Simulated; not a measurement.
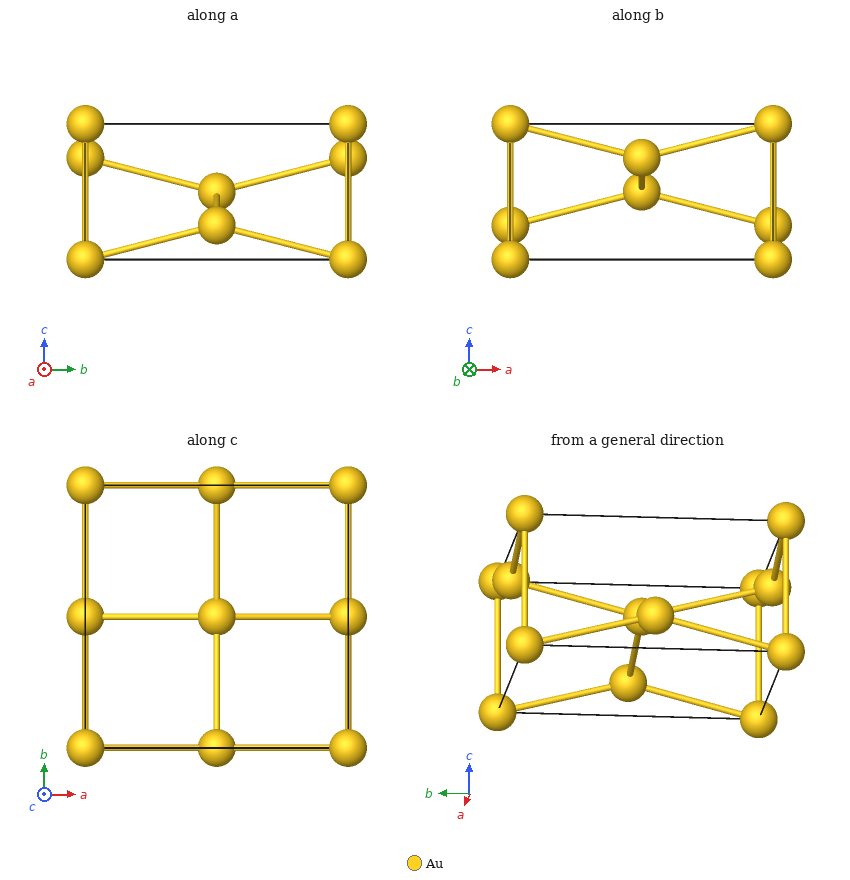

The crystal in a ball-and-stick representation, seen along the a axis, along the b axis, along the c axis and from a general direction. One conventional unit cell is framed, with atoms on its boundary repeated.

The lattice constants are a = 5.25 Å, b = 5.25 Å, c = 2.71 Å, α = 90.00°, β = 90.00°, γ = 90.00°.

Connected in the drawing: Au–Au up to 3.03 Å (cut-off distances).

### Count the atoms in the cell.

4 (gold), counting shared atoms by their share.

### Lattice type?

Body-centred tetragonal.

### What is the Hermann-Mauguin symbol of the space group?

I4_1/amd (No. 141), with Au on 4a.

### Which known structure type is this?

Β-tin type.

The model was built from a structure listed in the Materials Project, with elements exchanged, so it need not be a known form of the compound. The picture shows the end point of a geometry optimisation with DFT PBEsol, scalar-relativistic, plane waves, PAW.

Cost: the PBEsol cell relaxation behind this (2 atoms in its input) took 2.3 min of wall time on one thread (processor not recorded). The command was `dft run input.yaml --threads 1 --pin off --max-ram 1331MiB --backend cpu --events-out ev --progress --plain --runs-dir out`. The program was a development build.
